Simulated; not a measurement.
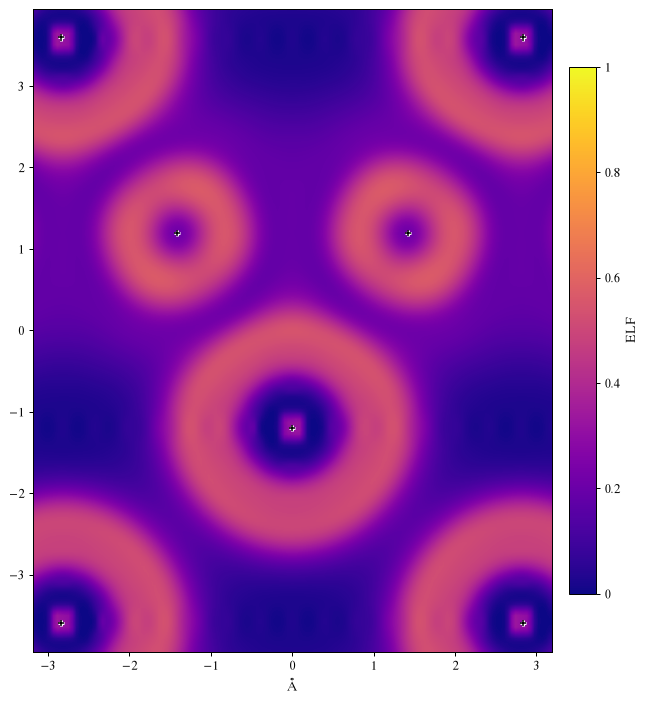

The electron localisation function on a plane through atoms (crosses mark nuclei in the plane).

The calculation used an electronic-structure code, DFT, PBEsol, PAW with the program's default frozen-core files, scalar-relativistic.

Candidates:
A. LiIn, a = 4.82 Å, b = 4.82 Å, c = 11.64 Å, α = 90.00°, β = 90.00°, γ = 120.00°. Space group R-3m; changed on purpose from its base cell (equal xy, yz and zx shear strains of -1 %, PAW files).
B. TePd, a = 4.15 Å, b = 4.15 Å, c = 5.67 Å, α = 90.00°, β = 90.00°, γ = 120.00°. Space group P6₃/mmc.
C. MoSe2, a = 3.28 Å, b = 3.29 Å, c = 6.72 Å, α = 89.61°, β = 76.05°, γ = 60.43°. Space group P1; changed on purpose from its base cell (equal xy, yz and zx shear strains of +1 %, PAW files); not relaxed (largest force 0.8 eV/Å); computed pressure about 3 GPa in this cell; computed without spin polarisation.

Which candidate gave the map?

Answer. Candidate B: TePd on the (110) plane of the conventional cell, which holds Te and Pd. Te–Pd (2.79 Å): the ELF is about 0.40 at the midpoint and 0.20 at its lowest between the atoms (no shared electron pair shows on this line).

Timing: 3 timed runs behind this (inputs of 3 to 4 atoms) took 11 s to 5.6 min of wall time each, on one thread of Arm Neoverse V2. Launch command: `dft run input.yaml --threads 1 --pin off --max-ram 4096MiB --backend cpu --events-out ev --progress --plain --runs-dir out`. The hosts were shared, so the times are rough. The program was a development build.
